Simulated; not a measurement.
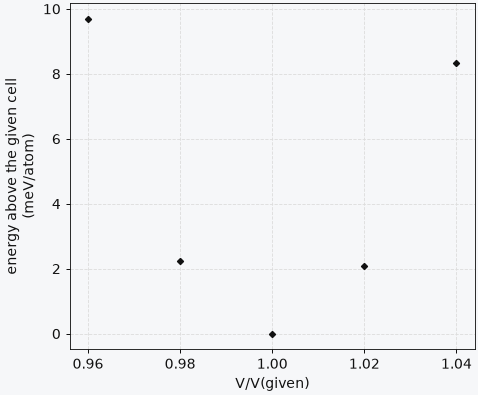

The picture above shows the energy above the given cell against V/V(given) for AgO, space group F-43m (No. 216).

Structure:
```yaml
crystal:
  lattice:
    - [0.00000, 2.44073, 2.44073]
    - [2.44073, 0.00000, 2.44073]
    - [2.44073, 2.44073, 0.00000]
  atoms:
    - { symbol: Ag, position: [0.00000, 0.00000, 0.00000] }
    - { symbol: O, position: [0.75000, 0.75000, 0.75000] }
```

Computed with an electronic-structure code: plane-wave density functional theory, PAW datasets, Gaussian smearing 0.05 eV: equation of state, the given zero-pressure cell scaled in volume with shape and atoms relaxed (as far as symmetry leaves them free). Level: LDA, no spin polarisation. The state reached is without moments.

exact exchange fraction 0; fraction rule fixed; exchange screening 0 1/Å; wave cutoff 420 eV; k mesh 8×8×8.

V(given) is 14.54 Å³/atom.

From this curve and the settings, what does the calculation give for the pressure at the same points?

The pressure falls from 5.70 GPa at V/V(given) 0.96 to −4.47 GPa at 1.04, and changes sign near 1.00.

```csv
V/V(given),pressure (GPa)
0.96,5.70
0.98,2.68
1.00,0.00
1.02,-2.37
1.04,-4.47
```

Cost: 5 of the runs behind this (LDA single point; inputs of 2 atoms) took 0.5 to 0.52 s of wall time each (median 0.52 s), on 4 threads of Arm Neoverse V1. Launch command: `dft run input.yaml --threads 4 --pin off --max-ram 8192MiB --backend cpu --events-out ev --progress --plain --runs-dir out`. The hosts were shared, so the times are rough. The program was a development build.
